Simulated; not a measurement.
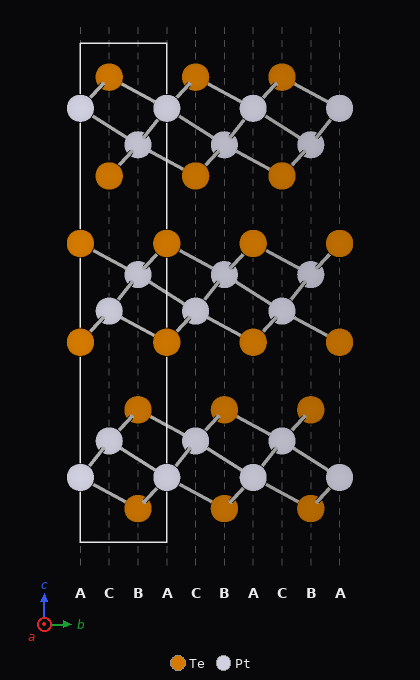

The picture looks along a close-packed row of the hexagonal mesh; c points upwards. The dashed lines mark the three columns A (0, 0), B (1/3, 2/3) and C (2/3, 1/3). The sequence starts with the first layer at or above the cell's origin.

The compound is TePt, taken as the geometry relaxed with DFT LDA, scalar-relativistic, plane waves, PAW.

List the layers of one repeat.

Te(B) – Pt(A) – Pt(C) – Te(B) – Te(A) – Pt(C) – Pt(B) – Te(A) – Te(C) – Pt(B) – Pt(A) – Te(C) (twelve layers in 19.69 Å).

Heights of the layers:

```tsv
layer	atoms (column)	height (Å)	to next (Å)
1	Te(B)	1.33	1.23
2	Pt(A)	2.56	1.44
3	Pt(C)	4.00	1.23
4	Te(B)	5.23	2.67
5	Te(A)	7.89	1.23
6	Pt(C)	9.12	1.44
7	Pt(B)	10.56	1.23
8	Te(A)	11.79	2.67
9	Te(C)	14.46	1.23
10	Pt(B)	15.69	1.44
11	Pt(A)	17.12	1.23
12	Te(C)	18.35	2.67
```

The LDA cell relaxation behind this (4 atoms in its input) took 4.1 min of wall time on one thread (processor not recorded). The program was a development build.
